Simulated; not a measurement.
## Geometry relaxation of AlGaP2

AlGaP2 (4 atoms in the cell), computed with DFT PBEsol, scalar-relativistic, plane waves, PAW, no spin polarisation.

The structure derives from a Materials Project entry. It belongs to a series of runs on one base structure; here: relaxed at 1 GPa. Figures and captions count atoms from 1; the log counts them from 0 in places.

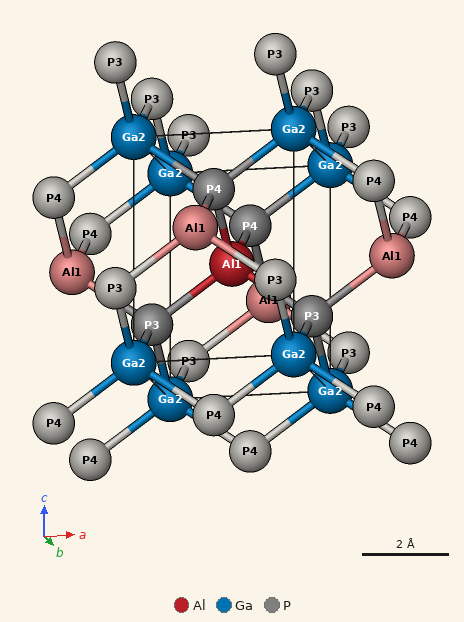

**Figure 1.** The starting structure (ball-and-stick view of the cell of the calculation, seen at an oblique angle; neighbours outside the cell are drawn fainter; atoms are numbered from 1 in the order of the input).

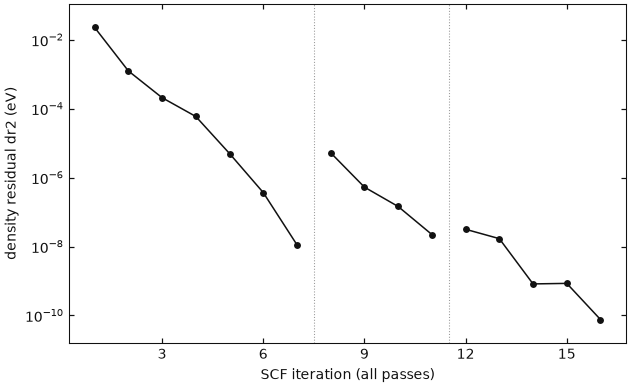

**Figure 2.** Convergence of the self-consistent field: density residual dr2 against the SCF iteration. The dotted lines part the SCF passes of the relaxation: geometry steps, rejected trials and re-solves on a re-selected basis. The passes take 7, 4 and 5 iterations.

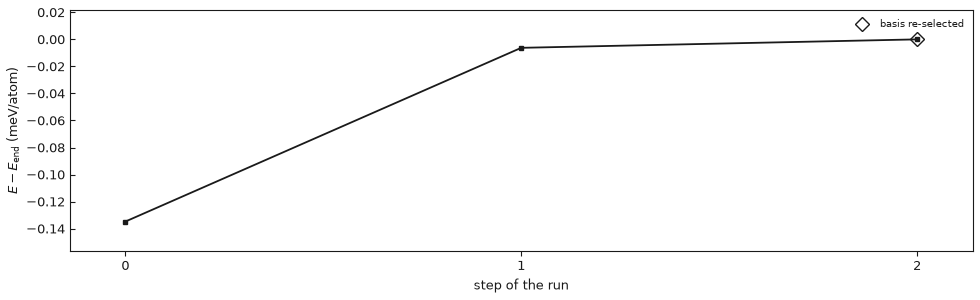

**Figure 3.** Progress of the relaxation, step by step (the first geometry is step 0 here and step 1 in the log). The atoms keep their places relative to the cell (all moves are under 0.005 Å). Cell: a = b 3.846 → 3.845 Å (0.0 %), c 5.435 → 5.432 Å (0.0 %). Volume −0.1 %. The space group stays P-4m2 (No. 115). The energy rises by 0.1 meV per atom in 1 geometry step. The largest force component goes from 0.0032 to 0.00085 eV/Å. Pressure: 0.86 GPa at the start and 0.97 GPa at the end. A last SCF at the same geometry on a re-selected plane-wave basis shifts the energy by +0.0 meV per atom.

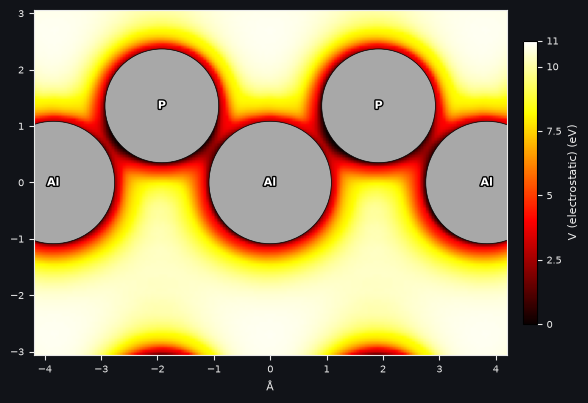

**Figure 4.** Electrostatic potential (local pseudopotential plus Hartree) felt by an electron on the (100) plane of the conventional cell. Grey discs, where drawn, cover atomic cores. The section cuts through Al and P sites. Outside the cores the potential energy rises away from the atoms and is highest about 2.4 Å from the nearest atoms; outside the discs it spans about 11 eV, and its zero is arbitrary. In a PAW calculation such maps are meaningful between the atoms, not at the nuclei.

The input that produced these results follows, with the program's output.

Input file
```yaml
crystal:
  lattice:
    - [3.8464771475, 0.0, 0.0]
    - [0.0, 3.8464771475, 0.0]
    - [0.0, 0.0, 5.4345385304]
  atoms:
    - { symbol: Al, position: [0.5, 0.5, 0.5] }
    - { symbol: Ga, position: [0.0, 0.0, 0.0] }
    - { symbol: P, position: [0.0, 0.5, 0.2496783485] }
    - { symbol: P, position: [0.5, 0.0, 0.7503216515] }
basis:
  ecutwfc: 420
kpoints:
  mp_grid: { grid: [8, 8, 6] }
hamiltonian:
  xc: pbesol
scf:
  occupations: { method: gaussian, width: 0.02 }
output:
  forces: true
  stress: true
  eigenvalues: true
  write_density: true
  write_potential: true
  elf: true
  volumetric_format: npy
relax:
  adjacent_minimum: "off"
  f_tol: 0.008
  max_steps: 50
  cell: { stress_tol: 0.08, p_target: 1.0 }
```

Run as:
```bash
dft run input.yaml --threads 1 --pin off --max-ram 2560MiB --backend cpu --events-out ev --progress --plain --runs-dir out
```

Log
```
Engine: dft, aarch64-unknown-linux-gnu
Pseudopotentials: kind: paw
Pseudopotential: Al, paw, valence charge 3, recommended cutoff 420 eV (normal), Al.paw
Pseudopotential: Ga, paw, valence charge 13, recommended cutoff 420 eV (normal), Ga.paw
Pseudopotential: P, paw, valence charge 5, recommended cutoff 420 eV (normal), P.paw
Functional definition: PBEsol
  exchange = pbesol_x
  correlation = pbesol_c
Crystal: 4 atoms, lattice volume = 80.406 Å³
Basis set: ecut = 420 eV, 1539 PW (Γ), exchange–correlation on 54×54×80 points (8 copies of the dense FFT grid, shifted against one another)
Bands: 17, of which v1, the nominal top of the filled ones, is band 13 counted from 1 (12 counted from 0)
Symmetry: 8 space group operations
Space group: P-4m2 (ITA 115), of the structure as read, at distance tolerance 4.3e-5 Å
k-points: 60 of 384 (time reversal used)
Non-local potential: Al, projectors of the file, l = 0: 2, l = 1: 2, l = 2: 1
Non-local potential: Ga, projectors of the file, l = 0: 2, l = 1: 2, l = 2: 3, l = 3: 1
Non-local potential: P, projectors of the file, l = 0: 2, l = 1: 2, l = 2: 2
PAW form: soft (Blöchl's): semilocal exchange-correlation on the pseudo side does not see the compensation charge
PAW frozen core: Al, regenerated for the run's functional, and the local potential with it (the file was generated under x = pbe(κ = 0.804, μ = 0.2195149727645171), c = pbe(β = 0.06672455060314922))
PAW frozen core: Ga, regenerated for the run's functional, and the local potential with it (the file was generated under x = pbe(κ = 0.804, μ = 0.2195149727645171), c = pbe(β = 0.06672455060314922))
PAW frozen core: P, regenerated for the run's functional, and the local potential with it (the file was generated under x = pbe(κ = 0.804, μ = 0.2195149727645171), c = pbe(β = 0.06672455060314922))
PAW one-centre angular grid: Al, 110 points (default); XC on 64 Gauss nodes
PAW one-centre angular grid: Ga, 590 points (default); XC on 64 Gauss nodes
PAW one-centre angular grid: P, 110 points (default); XC on 64 Gauss nodes
Initial density: superposition of atomic densities (neutral atoms: chi_scale 0, normalization atom), corrected by the library's trained network
Initial wavefunctions: pseudopotential atomic-orbital guess
Functional: x = pbesol(κ = 0.804, μ = 0.12345679012345678), c = pbesol(β = 0.046)
SCF iter   1: F=—  HF=-5749.782790 eV  |F-HF|=—  |Δ(HF+E_count)|=         —  Δρ=4.21e-3  dr2=2.28e-2  ethr=1.77e-3  ⟨swp⟩=7.4  Hψ=6525  notcnv=0
preconditioner: auto → none  [insulator: Δε(μ)=1.396 eV  Ē_g=12.218 eV  σ=0.020 eV  W_gap=1.00  n_scr=14 (ndim 8)  ℏωp=21.1 eV  f_vac=0.000  D(μ)=0.00/eV (n_scr^D=0)  ε∞_Penn≈4.0]
SCF iter   2: F=—  HF=-5749.773939 eV  |F-HF|=—  |Δ(HF+E_count)|=   8.85e-3  Δρ=1.33e-3  dr2=1.25e-3  ethr=8.78e-5  ⟨swp⟩=3.3  Hψ=2540  notcnv=0
SCF iter   3: F=—  HF=-5749.773810 eV  |F-HF|=—  |Δ(HF+E_count)|=   1.29e-4  Δρ=4.68e-4  dr2=2.09e-4  ethr=4.81e-6  ⟨swp⟩=2.0  Hψ=2016  notcnv=0
SCF iter   4: F=—  HF=-5749.773808 eV  |F-HF|=—  |Δ(HF+E_count)|=   2.03e-6  Δρ=2.37e-4  dr2=5.95e-5  ethr=8.02e-7  ⟨swp⟩=2.0  Hψ=1800  notcnv=0
SCF iter   5: F=—  HF=-5749.773794 eV  |F-HF|=—  |Δ(HF+E_count)|=   1.33e-5  Δρ=6.12e-5  dr2=5.00e-6  ethr=2.29e-7  ⟨swp⟩=2.0  Hψ=1801  notcnv=0
SCF iter   6: F=—  HF=-5749.773794 eV  |F-HF|=—  |Δ(HF+E_count)|=   3.06e-7  Δρ=2.50e-5  dr2=3.68e-7  ethr=1.92e-8  ⟨swp⟩=2.2  Hψ=1349  notcnv=0
SCF iter   7: F=-5749.773794 eV  HF=-5749.773794 eV  |F-HF|=8.97e-9  |Δ(HF+E_count)|=   1.80e-7  Δρ=4.40e-6  dr2=1.12e-8  ethr=3.85e-10  ⟨swp⟩=11.4  Hψ=7628  notcnv=0
SCF 1 converged in 7 iterations: F = -5749.773794 eV  dr2 = 1.12e-8
  greatest PAW one-centre occupation: 0.994 electrons in one spin orbital (limit 2), on the Ga atom at site 1 (counted from 0), in its partial waves of l = 2
relax step   1: F+E_penalty+E_count = -5749.77379430 eV  Δ(F+E_penalty+E_count) = +0.000e0 eV  max|allowed force component| = 3.214e-3 eV/Å  Δτ_max = 0.0000 Å  P = +0.860 GPa  Ω = 80.406 Å³  (7 SCF iters, dr2 threshold 1.00e-7 eV, accepted)
Crystal: 4 atoms, lattice volume = 80.312 Å³
Initial density: handed on by an earlier stage of this run
Initial wavefunctions: those handed on with the density
iter 1 solved again at ethr=1.99e-8 eV; its pass at ethr=3.10e-3 eV (dr2=5.17e-6 eV) is discarded
SCF iter   1: F=—  HF=-5749.773286 eV  |F-HF|=—  |Δ(HF+E_count)|=         —  Δρ=6.62e-5  dr2=5.25e-6  ethr=1.99e-8  ⟨swp⟩=3.0  Hψ=6643  notcnv=0
preconditioner: auto → none  [insulator: Δε(μ)=1.455 eV  Ē_g=12.242 eV  σ=0.020 eV  W_gap=1.00  n_scr=14 (ndim 8)  ℏωp=21.1 eV  f_vac=0.000  D(μ)=0.00/eV (n_scr^D=0)  ε∞_Penn≈4.0]
SCF iter   2: F=—  HF=-5749.773280 eV  |F-HF|=—  |Δ(HF+E_count)|=   5.86e-6  Δρ=2.38e-5  dr2=5.29e-7  ethr=1.99e-8  ⟨swp⟩=2.0  Hψ=1452  notcnv=0
SCF iter   3: F=—  HF=-5749.773280 eV  |F-HF|=—  |Δ(HF+E_count)|=   8.80e-8  Δρ=1.03e-5  dr2=1.45e-7  ethr=2.03e-9  ⟨swp⟩=2.0  Hψ=1765  notcnv=0
SCF iter   4: F=-5749.773280 eV  HF=-5749.773280 eV  |F-HF|=1.86e-8  |Δ(HF+E_count)|=   3.31e-8  Δρ=3.14e-6  dr2=2.23e-8  ethr=1.95e-10  ⟨swp⟩=10.6  Hψ=7591  notcnv=0
SCF 2 converged in 4 iterations: F = -5749.773280 eV  dr2 = 2.23e-8
relax step   2: F+E_penalty+E_count = -5749.77327994 eV  Δ(F+E_penalty+E_count) = +5.144e-4 eV  max|allowed force component| = 9.037e-4 eV/Å  Δτ_max = 0.0002 Å  P = +0.966 GPa  Ω = 80.312 Å³  energy of the carried Pulay correction = +2.204e-5 eV  (4 SCF iters, dr2 threshold 5.07e-8 eV, accepted)
Initial wavefunctions: pseudopotential atomic-orbital guess (no wavefunctions were taken with the density)
iter 1 solved again at ethr=4.46e-7 eV; its pass at ethr=3.10e-3 eV (dr2=1.16e-4 eV) is discarded
SCF iter   1: F=—  HF=-5749.773259 eV  |F-HF|=—  |Δ(HF+E_count)|=         —  Δρ=3.85e-6  dr2=3.16e-8  ethr=4.46e-7  ⟨swp⟩=3.2  Hψ=9222  notcnv=0
eigensolver tolerance schedule: the retry pair's looser diagonalisation over-reported the residual by 3665.55 of it (diagonalisation noise at 1.12 of the residual, at the tolerance the schedule requests for it); recorded, not acted on — ethr = c·dr2/N_el stays at c = 1.0e-1
preconditioner: auto → none  [insulator: Δε(μ)=1.454 eV  Ē_g=12.242 eV  σ=0.020 eV  W_gap=1.00  n_scr=14 (ndim 8)  ℏωp=21.1 eV  f_vac=0.000  D(μ)=0.00/eV (n_scr^D=0)  ε∞_Penn≈4.0]
SCF iter   2: F=—  HF=-5749.773255 eV  |F-HF|=—  |Δ(HF+E_count)|=   3.45e-6  Δρ=2.61e-6  dr2=1.69e-8  ethr=1.22e-10  ⟨swp⟩=3.6  Hψ=2531  notcnv=0
SCF iter   3: F=—  HF=-5749.773255 eV  |F-HF|=—  |Δ(HF+E_count)|=   4.31e-9  Δρ=1.21e-6  dr2=8.20e-10  ethr=6.50e-11  ⟨swp⟩=2.0  Hψ=1350  notcnv=0
SCF iter   4: F=—  HF=-5749.773255 eV  |F-HF|=—  |Δ(HF+E_count)|=  5.11e-10  Δρ=8.30e-7  dr2=8.50e-10  ethr=3.15e-12  ⟨swp⟩=2.4  Hψ=1900  notcnv=0
SCF iter   5: F=-5749.773255 eV  HF=-5749.773255 eV  |F-HF|=6.18e-11  |Δ(HF+E_count)|=  3.51e-10  Δρ=2.25e-7  dr2=7.58e-11  ethr=1.00e-12  ⟨swp⟩=6.6  Hψ=6445  notcnv=0
SCF 3 converged in 5 iterations: F = -5749.773255 eV  dr2 = 7.58e-11
relax step   3: F+E_penalty+E_count = -5749.77325539 eV  Δ(F+E_penalty+E_count) = +2.456e-5 eV  max|allowed force component| = 8.518e-4 eV/Å  Δτ_max = 0.0000 Å  P = +0.965 GPa  Ω = 80.312 Å³  stress off target by 3.49e-2 GPa  SCF on the basis re-selected at this cell (its energy is not comparable with the rows above)  (5 SCF iters)
basis re-selected at this cell: Δ(F+E_penalty+E_count) = +2.456e-5 eV, ΔP = -0.000 GPa vs the last step (what re-selecting the basis moved, of the pressure what is left beyond the Pulay correction that the steps carried, after the strain that the cell walked since its last selection, with what the two solves' SCF thresholds leave and, on support functions, any second-order correction that the steps lacked; it is no measure of the basis error at this ecutwfc). This SCF's stress stands 3.49e-2 GPa from its target on what of the cell is left free (relax.cell.stress_tol is 8.00e-2 GPa) and its largest allowed force component is 8.52e-4 eV/Å (relax.f_tol is 8.00e-3 eV/Å): within both
SCF converged after 5 iterations
Free energy (F): -5749.773255 eV
Harris-Foulkes:  -5749.773255 eV  (|F-HF|=6.18e-11)
Internal energy: -5749.773255 eV  (E = F + TS)
E sigma→0 (E₀):  -5749.773255 eV
Fermi energy:    6.832923 eV
--- Per-component energies (eV) ---
  E_band       = -61.694602
  E_kinetic    = 280.448436
  E_local      = -2578.902158  (includes V_loc(G=0)·N_el)
  E_nonlocal   = 505.288176
  E_hartree    = 1185.709627
  E_xc         = -230.484320
  E_vxc        = -209.372676  (∫ρ·V_xc dr)
  E_paw        = -3512.923468  (= ΣΔE_a)
  E_vpaw       = -430.575467  (= ΣTr[D̂ρ^β])
  E_aug_tail   = -0.000111  (compensation charges beyond the density's cutoff)
  E_ewald      = -1399.883746
  E_core_change = 0.974309  (= ΣΔE_core)
  E_smearing   = -0.000000  (= −TS)
  E_closure    = 0.000000  (closes the sum)
  Σ components = -5749.773255   (vs F -5749.773255, Δ=0.00e0)
--- Forces (eV/Å), atoms counted from 1 ---
  atom   1  Al    -0.00000000     0.00000000     0.00000000
  atom   2  Ga     0.00000000     0.00000000     0.00000000
  atom   3  P      0.00000000    -0.00000000    -0.00085176
  atom   4  P      0.00000000    -0.00000000     0.00085176
  max |Σ_I F_I| component: 5.55e-17 eV/Å
--- Stress (GPa, compression-positive) ---
        0.965080      -0.000000      -0.000000
       -0.000000       0.965080      -0.000000
       -0.000000      -0.000000       0.966163
  P = ⅓ Tr σ = 0.9654 GPa (9.654 kbar)
--- Band table (eV; the first three rows and the last of 60) ---
  k-point 0: bands = ["-8.3190", "-8.2266", "-8.2266", "-8.1770", "-8.1439", "-5.9982", "-3.2563", "0.0078", "3.6579", "3.6579", "6.0556", "6.1059", "6.1059", "7.6276", "7.8819", "8.9315", "10.2715"]
  k-point 1: bands = ["-8.3204", "-8.2268", "-8.2268", "-8.1766", "-8.1439", "-5.8882", "-3.6052", "0.4764", "3.7639", "3.7639", "5.3878", "5.8242", "5.8242", "7.6214", "8.3062", "9.5025", "9.9487"]
  k-point 2: bands = ["-8.3230", "-8.2271", "-8.2271", "-8.1757", "-8.1439", "-5.5715", "-4.2849", "1.5036", "4.0716", "4.0716", "4.1775", "5.2267", "5.2267", "7.9204", "8.9991", "9.2528", "10.3594"]
  k-point 59: bands = ["-8.2906", "-8.2906", "-8.1919", "-8.1768", "-8.1494", "-3.1846", "-3.1846", "-0.2911", "0.9036", "2.5259", "2.7602", "2.8981", "2.8981", "10.4891", "10.4891", "11.2537", "11.8101"]
--- Relaxed structure (2 steps of the walk, 2 accepted, 1 SCFs on fresh bases) ---
  F+E_penalty+E_count = -5749.77325539 eV   max|allowed force component| = 8.518e-4 eV/Å   (the final SCF, on the basis selected at the relaxed cell)
  cell:  # Å, volume = 80.3118 Å³
    - [3.8450519783916834, 1.0727223547559072e-35, 6.865423070437806e-34]
    - [1.0727223547559072e-35, 3.8450519783916834, 0.0]
    - [9.699890256215629e-34, 0.0, 5.4321920068906335]
  atoms:
    - { symbol: Al, position: [0.5, 0.5, 0.49999999999999994] }
    - { symbol: Ga, position: [-4.3811223535647733e-35, -1.608523990603586e-86, 1.246888496627449e-21] }
    - { symbol: P, position: [-6.884620841316072e-35, 0.5, 0.24964474056184052] }
    - { symbol: P, position: [0.5, 3.3409558876152446e-52, 0.7503552594381593] }
```

Trajectory as extended XYZ (Å, eV, eV/Å), 3 frames, from step=1 to step=3
```
4
Lattice="3.8465 0.0000 0.0000 0.0000 3.8465 0.0000 0.0000 0.0000 5.4345" Properties=species:S:1:pos:R:3:forces:R:3 step=1 energy=-5749.77379 pressure_GPa=0.86
Al    1.9232    1.9232    2.7173    0.0000   0.0000   0.0000
Ga    0.0000    0.0000    0.0000    0.0000   0.0000   0.0000
P     0.0000    1.9232    1.3569    0.0000   0.0000  -0.0032
P     1.9232    0.0000    4.0777    0.0000   0.0000   0.0032
4
Lattice="3.8451 0.0000 0.0000 0.0000 3.8451 0.0000 0.0000 0.0000 5.4322" Properties=species:S:1:pos:R:3:forces:R:3 step=2 energy=-5749.77328 pressure_GPa=0.97
Al    1.9225    1.9225    2.7161    0.0000   0.0000   0.0000
Ga    0.0000    0.0000    0.0000    0.0000   0.0000   0.0000
P     0.0000    1.9225    1.3561    0.0000   0.0000  -0.0009
P     1.9225    0.0000    4.0761    0.0000   0.0000   0.0009
4
Lattice="3.8451 0.0000 0.0000 0.0000 3.8451 0.0000 0.0000 0.0000 5.4322" Properties=species:S:1:pos:R:3:forces:R:3 step=3 energy=-5749.77326 pressure_GPa=0.97
Al    1.9225    1.9225    2.7161    0.0000   0.0000   0.0000
Ga    0.0000    0.0000    0.0000    0.0000   0.0000   0.0000
P     0.0000    1.9225    1.3561    0.0000   0.0000  -0.0009
P     1.9225    0.0000    4.0761    0.0000   0.0000   0.0009
```

Key numbers

```tsv
quantity	value
outcome	converged
space group (tolerance 0.01 Å)	P-4m2 (115)
electrons treated	26
free energy	−5749.7733 eV
Fermi energy	6.833 eV
gap on the k-point mesh	1.45 eV
pressure	0.97 GPa
final volume	80.31 Å³
largest force (length of the vector) at the end	0.001 eV/Å
final cell	a = 3.845 Å, b = 3.845 Å, c = 5.432 Å, α = 90.00°, β = 90.00°, γ = 90.00°
hardware	1 thread of Arm Neoverse V2, 240 GiB of memory available, shared host
wall time	35 s
peak memory	0.47 GiB
```
